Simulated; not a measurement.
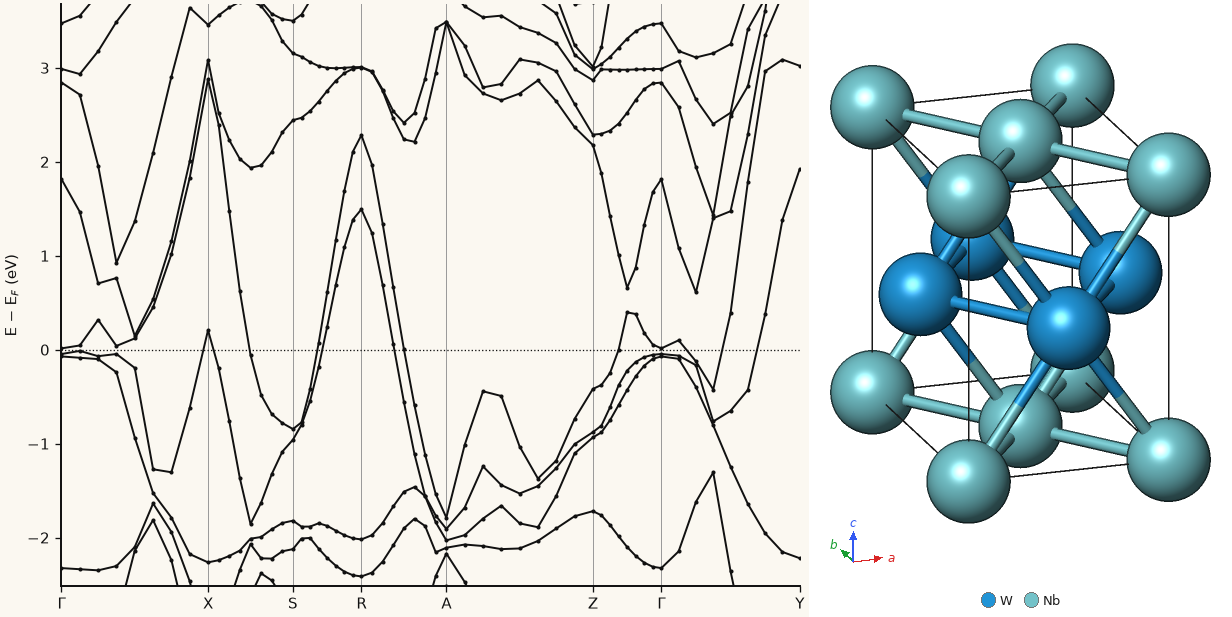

Band structure, beside the structure. Energies are counted from the Fermi level. The path runs straight from each named point to the next.

System: NbW, space group Cmmm (No. 65), 2 atoms in the primitive cell.

```
W Nb
1.0
     1.61743   -2.27363    0.00000
     1.61743    2.27363    0.00000
     0.00000    0.00000    4.59849
W Nb
1 1
Direct
  0.50000 0.50000 0.50000
  0.00000 0.00000 0.00000
```

Computed with an electronic-structure code: PBEsol, all-electron LAPW, no spin polarisation, no spin-orbit coupling, 10×10×6 k mesh, Fermi-Dirac smearing of 0.05 eV.

Does this material conduct, going by its bands?

Answer. A metal: bands cross the Fermi level along this path.

Which levels at R lie nearest to the Fermi level?

Answer. At R the nearest levels lie 2.02 eV below and 1.50 eV above the Fermi level.

Spin-orbit coupling is left out, which matters for W. The cell is at −7 GPa in this functional. The cell comes from a database of computed structures, and whether it is the stable form of this composition wasn't checked. Bands are joined in order of energy, so crossings between the computed points show as kinks or gaps. In reduced coordinates of the cell that was run, X is (0.377, 0.377, 0), S is (0, 0.5, 0), R is (0, 0.5, 0.5), A is (0.377, 0.377, 0.5), Z is (0, 0, 0.5) and Y is (−0.5, 0.5, 0).

Run time: the PBEsol band structure behind this (2 atoms in its input) took 99 s (wall time) on one thread of Arm Neoverse N1, with a peak memory of 0.62 GiB. Command: `dft run input.yaml --threads 1 --pin off --max-ram 3072MiB --backend cpu --events-out ev --progress --plain --runs-dir out`. The host was shared with other jobs. The program was a development build.
